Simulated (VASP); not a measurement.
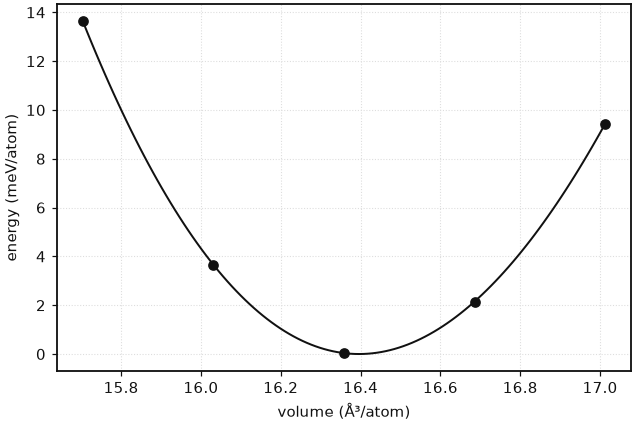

The figure shows the energy against volume.

Method: plane-wave DFT, no spin polarisation; energies at scaled volumes of the given cell, shape and fractions fixed, counted from the fit's minimum, third-order Birch-Murnaghan fit (VASP 6.6.1). Level: r2SCAN.

### For which of these solids was it computed?
A. La₂O₃, P-3m1 (No. 164)
B. TiRh, P4/mmm (No. 123)
C. MgB₂, P6/mmm (No. 191)

A, La₂O₃: energy from 0.04 meV/atom to 13.64 meV/atom, V0 16.4 Å³/atom, B0 139 GPa. The others give: TiRh, energy from 0.00 meV/atom to 16.87 meV/atom, V0 14.79 Å³/atom, B0 206 GPa; MgB₂, energy from 0.00 meV/atom to 8.33 meV/atom, V0 9.503 Å³/atom, B0 159 GPa.

For La₂O₃, limits of the calculation: the atomic fractions, and in a volume scan the shape, are frozen while scaling, which makes layered, chain and framework solids too stiff.

For MgB₂, limits of the calculation: the atomic fractions, and in a volume scan the shape, are frozen while scaling, which makes layered, chain and framework solids too stiff.

For TiRh, limits of the calculation: the atomic fractions, and in a volume scan the shape, are frozen while scaling, which makes layered, chain and framework solids too stiff.

Timing: 18 timed runs behind this (r2SCAN equation of state; inputs of 2 to 5 atoms) needed 25 s to 11 min of wall time each (median 60 s), on 1 to 2 MPI ranks of Intel Xeon 6975P-C (Granite Rapids) or Intel Xeon Platinum 8488C (Sapphire Rapids). Launch command of the longest: `mpirun -np 2 vasp_std > vasp.out`. The hosts were shared, so the times are rough.
